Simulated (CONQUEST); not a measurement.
## Rh: 7 runs along one coordinate

System: Rh (Fm-3m, 2 atoms in the cell).
Method: Kohn-Sham DFT of a periodic cell, PBE, PseudoDojo NC PBE, no spin polarisation (CONQUEST 1.3).

The 7 runs differ only in the geometry, by an even scaling of the cell at fixed fractional positions. The structure derives from an entry of the Crystallography Open Database.

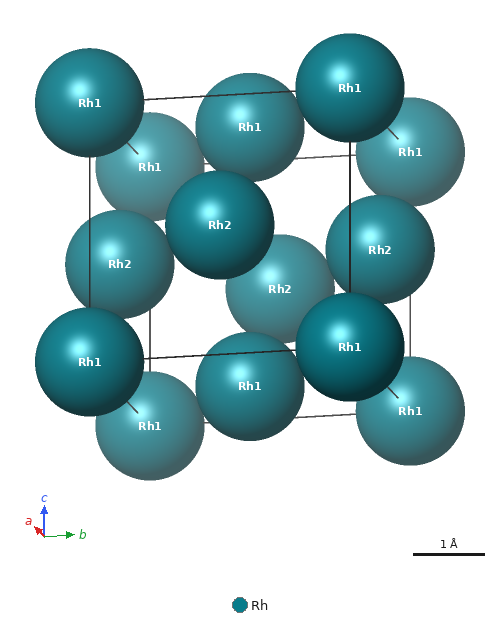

Figure 1. The structure of run 4 (spheres-only view of the cell 2 times as large as that of the calculation, set on its symmetry axes, seen at an oblique angle; atoms are numbered from 1 in the order of the input).

## Input of run 4
```
IO.Title Rh
IO.Coordinates coords.dat
IO.FractionalAtomicCoords T
IO.Iprint 2
IO.Iprint_init 1
General.NumberOfSpecies 1
General.PseudopotentialType hamann
AtomMove.TypeOfRun static
AtomMove.FullStress T
Grid.PointsAlongX 32
Grid.PointsAlongY 32
Grid.PointsAlongZ 36
DM.SolutionMethod diagon
Diag.MPMesh T
Diag.GammaCentred T
Diag.MPMeshX 10
Diag.MPMeshY 10
Diag.MPMeshZ 7
Diag.kT 0.00183747
minE.SCTolerance 1e-6
SC.MaxIters 100
IO.AtomChargeOutput T
%block ChemicalSpeciesLabel
1 102.910 Rh
%endblock
```

Command:
```bash
OMP_NUM_THREADS=1 Conquest
```

Lattice vectors (Å) and fractional positions of run 4:
```
   2.683965    0.000000    0.000000
   0.000000    2.683965    0.000000
   0.000000    0.000000    3.795700
Rh  0.000000  0.000000  0.000000
Rh  0.500000  0.500000  0.500000
```

Run 6 has the same physical settings and fractional positions; its lattice vectors (Å) are:
```
   2.719285    0.000000    0.000000
   0.000000    2.719285    0.000000
   0.000000    0.000000    3.845649
```

## Results, with one run withheld

| run | volume per atom (Å³) | free energy per atom, from the lowest run given (meV) | pressure (GPa) |
| --- | --- | --- | --- |
| 1 | 12.851 | 133.94 | 34.76 |
| 2 | 13.125 | 82.47 | 26.13 |
| 3 | 13.398 | 44.24 | 18.59 |
| 4 | 13.671 | 18.19 | 12.31 |
| 5 | 13.945 | 2.73 | 5.93 |
| 6 | 14.218 | ? | ? |
| 7 | 14.492 | 0.00 | −3.61 |

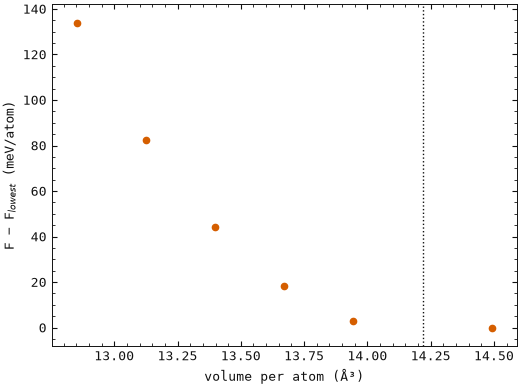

Figure 2. Free energy per atom of the runs given; the dotted line marks run 6.

Estimate the energy of run 6 from the others.

A cubic polynomial in V^(−2/3) (the Birch–Murnaghan form), fitted to the 6 runs given, misses them by at most 0.08 meV per atom. With x = V^(−2/3) − 0.17583 Å⁻², it reads F = 27.155 + 10562 x + 9.2898e+05 x² + 1.1893e+06 x³ (meV per atom). At run 6 it gives −3.00 meV per atom, and the run itself gives −2.65. The slope of the fit gives a pressure −dF/dV of 0.71 GPa there, and the run prints 0.55 GPa. The two needn't agree exactly: the fit is approximate, and the printed stress is taken on a finite basis. The fit has its minimum at 14.257 Å³ per atom, where V d²F/dV² gives 263 GPa: the bulk modulus at this level, since symmetry fixes the shape and the positions.

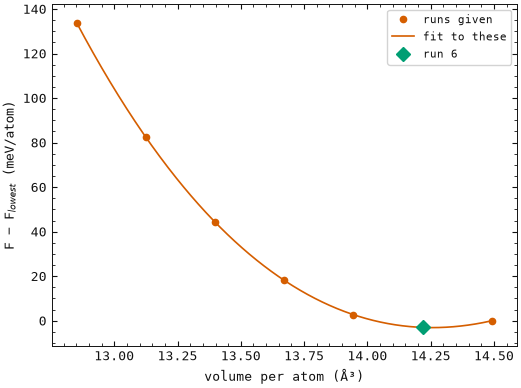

Figure 3. The fit and the withheld run.

## Some lines of the output (run 6)
```
[...]
          DFT Total Energy                 :      -234.512776197503172 Ha
          Free Energy (E-TS)               :      -234.558509801581152 Ha
          DFT Total Energy                 :      -234.556496432648146 Ha
          Free Energy (E-TS)               :      -234.558051104109012 Ha
          DFT Total Energy                 :      -234.556930455101224 Ha
          Free Energy (E-TS)               :      -234.558010862165929 Ha
          DFT Total Energy                 :      -234.556933318369147 Ha
          Free Energy (E-TS)               :      -234.558010388894360 Ha
          DFT Total Energy                 :      -234.556933591909683 Ha
          Free Energy (E-TS)               :      -234.558010590031017 Ha
          DFT Total Energy                 :      -234.556933818474761 Ha
      | Free Energy as E-TS      =      -234.558010590031017 Ha
      |* DFT total energy        =      -234.556933818474761 Ha
    force: Average pressure:      0.54806085 GPa
```

Notes: With a small basis of atomic orbitals these values can differ much from converged plane-wave results.

Time and hardware: 7 timed runs behind this (PBE equation of state) needed 93 s to 1.8 min of wall time each (median 94 s), on one thread of Intel Xeon Platinum 8488C (Sapphire Rapids). The hosts were shared with other jobs, which can slow a run.
